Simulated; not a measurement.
Consider AlZn$_{15}$Se$_{16}$ (cell with a defect).

Input

```
crystal:
  lattice:
    - [5.6332473133, -5.6332473133, 5.6332473133]
    - [-5.6332473133, 5.6332473133, 5.6332473133]
    - [-5.6332473133, -5.6332473133, -5.6332473133]
  atoms:
    - { symbol: Al, position: [0.25, 0.75, 0.0], spin: 0.2 }
    - { symbol: Zn, position: [0.5, 0.75, 0.75] }
    - { symbol: Zn, position: [0.75, 0.75, 0.5] }
    - { symbol: Zn, position: [0.0, 0.0, 1.0] }
    - { symbol: Zn, position: [0.25, 0.0, 0.75] }
    - { symbol: Zn, position: [0.0, 0.75, 0.25] }
    - { symbol: Zn, position: [0.75, 0.25, 0.0] }
    - { symbol: Zn, position: [0.5, 0.0, 0.5] }
    - { symbol: Zn, position: [0.75, 0.0, 0.25] }
    - { symbol: Zn, position: [0.0, 0.25, 0.75] }
    - { symbol: Zn, position: [0.5, 0.5, 0.0] }
    - { symbol: Zn, position: [0.25, 0.25, 0.5] }
    - { symbol: Zn, position: [0.75, 0.5, 0.75] }
    - { symbol: Zn, position: [0.5, 0.25, 0.25] }
    - { symbol: Zn, position: [0.0, 0.5, 0.5] }
    - { symbol: Zn, position: [0.25, 0.5, 0.25] }
    - { symbol: Se, position: [0.25, 0.0, 0.0], spin: 0.2 }
    - { symbol: Se, position: [0.5, 0.0, 0.75] }
    - { symbol: Se, position: [0.75, 0.0, 0.5] }
    - { symbol: Se, position: [0.0, 0.25, 0.0] }
    - { symbol: Se, position: [0.25, 0.25, 0.75] }
    - { symbol: Se, position: [0.0, 0.0, 0.25] }
    - { symbol: Se, position: [0.75, 0.5, 0.0] }
    - { symbol: Se, position: [0.5, 0.25, 0.5] }
    - { symbol: Se, position: [0.75, 0.25, 0.25] }
    - { symbol: Se, position: [0.0, 0.5, 0.75], spin: 0.2 }
    - { symbol: Se, position: [0.5, 0.75, 0.0], spin: 0.2 }
    - { symbol: Se, position: [0.25, 0.5, 0.5] }
    - { symbol: Se, position: [0.75, 0.75, 0.75] }
    - { symbol: Se, position: [0.5, 0.5, 0.25] }
    - { symbol: Se, position: [0.0, 0.75, 0.5] }
    - { symbol: Se, position: [0.25, 0.75, 0.25], spin: 0.2 }
  host:
    lattice:
      - [0.0, 2.8166236567, 2.8166236567]
      - [2.8166236567, 0.0, 2.8166236567]
      - [2.8166236567, 2.8166236567, 0.0]
    atoms:
      - { symbol: Zn, position: [0.0, 0.0, 0.0] }
      - { symbol: Se, position: [0.75, 0.75, 0.75] }
basis:
  ecutwfc: 420
  xc_grid: 2
kpoints:
  mp_grid: { grid: [2, 2, 2], shift: [0.5, 0.5, 0.5] }
hamiltonian:
  xc: pbesol
scf:
  occupations: { method: gaussian, width: 0.02 }
  lower_state_search: "off"
output:
  forces: true
  stress: false
  eigenvalues: true
  populations: true
  charged_corrections:
    defect_position: [0.25, 0.75, 0.0]
    epsilon: [[10.3105, 0.0, 0.0], [0.0, 10.3105, 0.0], [0.0, 0.0, 10.3105]]
  write_density: true
  write_potential: true
  elf: true
  volumetric_format: npy
magnetization:
  spin_polarized: true
relax:
  adjacent_minimum: "off"
  f_tol: 0.03
  max_steps: 40
```

Run with:

```sh
dft run input.yaml --threads 8 --pin off --max-ram 16384MiB --backend cpu --events-out ev --progress --plain --runs-dir out
```

The fields are those of the run's last geometry, not of the input's.

Spin-polarised.

Method: DFT PBEsol, scalar-relativistic, plane waves, PAW.

**What will maps of the electron localisation function show?**

Zn–Se (2.44 Å): the ELF is about 0.60 at the midpoint.
Al–Se (2.44 Å): the ELF peaks at about 0.90 between the atoms.

**Does the calculation give a band gap?**

It has no gap at the Fermi level in this calculation.

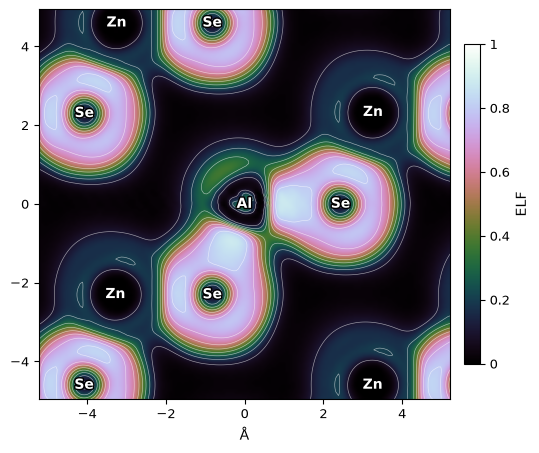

Computed electron localisation function on the (011̄) plane of the calculation cell. 

Core electrons are frozen (PAW), and the valence fields are smoothed inside the atomic spheres.

Time and hardware: the PBEsol relaxation behind this (32 atoms in its input) took 2.6 min (wall time) on 8 threads of Arm Neoverse V1, with a peak memory of 3.7 GiB. The machine was shared with other jobs. The program was a development build.
